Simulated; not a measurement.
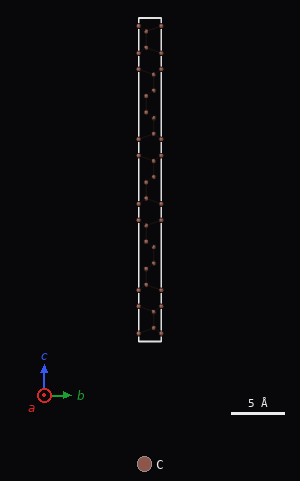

Energy scan for crystalline C (R-3m), in which the cell is strained along z alone, with the atoms kept at their fractional coordinates. x, y and z are the Cartesian axes of the input. The picture shows the reference cell. The picture is a ball-and-stick view of the conventional cell (3 times the calculation's cell), seen along the a axis. Lengths and directions refer to the drawn axes.

These are results of an electronic-structure code, DFT LDA, scalar-relativistic, plane waves, PAW, not measurements. Settings: plane-wave cutoff 420 eV; k-point mesh 12 × 12 × 12; occupations gaussian; smearing width 0.05 eV; no spin polarisation. Energies (free energies at the smearing named) are counted from the relaxed crystal.

The input:
```yaml
crystal:
  lattice:
    - [1.2456453765, 0.7191736934, 10.2538776067]
    - [-1.2456453765, 0.7191736934, 10.2538776067]
    - [0.0, -1.4383473869, 10.2538776067]
  atoms:
    - { symbol: C, position: [0.0248185524, 0.0248185524, 0.0248185524] }
    - { symbol: C, position: [0.9751814476, 0.9751814476, 0.9751814476] }
    - { symbol: C, position: [0.1086956498, 0.1086956498, 0.1086956498] }
    - { symbol: C, position: [0.8913043502, 0.8913043502, 0.8913043502] }
    - { symbol: C, position: [0.1583656632, 0.1583656632, 0.1583656632] }
    - { symbol: C, position: [0.8416343368, 0.8416343368, 0.8416343368] }
    - { symbol: C, position: [0.3748645768, 0.3748645768, 0.3748645768] }
    - { symbol: C, position: [0.6251354232, 0.6251354232, 0.6251354232] }
    - { symbol: C, position: [0.4253218689, 0.4253218689, 0.4253218689] }
    - { symbol: C, position: [0.5746781311, 0.5746781311, 0.5746781311] }
basis:
  ecutwfc: 420
kpoints:
  mp_grid: { grid: [12, 12, 12] }
hamiltonian:
  xc: lda
scf:
  occupations: { method: gaussian, width: 0.05 }
output:
  forces: true
  stress: true
  eigenvalues: true
  write_density: true
  write_potential: true
  elf: true
  volumetric_format: npy
```

Run as
```bash
dft run input.yaml --threads 2 --pin off --max-ram 5120MiB --backend cpu --events-out ev --progress --plain --runs-dir out
```

**What energies does the calculation give (the strain: −0.0600, −0.0450, −0.0300, −0.0150, 0.0000, 0.0150, 0.0300, 0.0450, 0.0525, 0.0600)?**

```
 strain  energy change (meV/atom)
−0.0600                      94.7
−0.0450                      51.2
−0.0300                      21.9
−0.0150                       5.3
 0.0000                       0.0
 0.0150                       4.9
 0.0300                      18.9
 0.0450                      41.0
 0.0525                      54.9
 0.0600                      70.5
```

The lowest computed point lies at the strain 0.00 (0.0 meV/atom). The curvature at zero strain, (1/V) d²E/dε², is about 1300 GPa; it is C₃₃ with clamped ions. The distortion keeps the space group R-3m. At the strain −0.06 the cell of the drawing goes c 30.762 → 28.916 Å.

The computed profile:

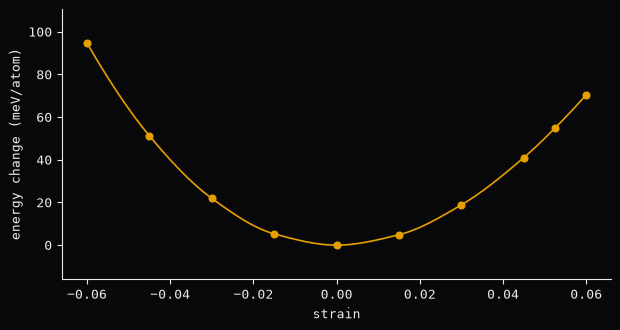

Cost: 10 of the runs behind this (LDA single point; inputs of 10 atoms) took 7.6 to 12 s of wall time each (median 8.2 s), on 2 threads of Arm Neoverse V2. The hosts were shared, so the times are rough. The program was a development build.
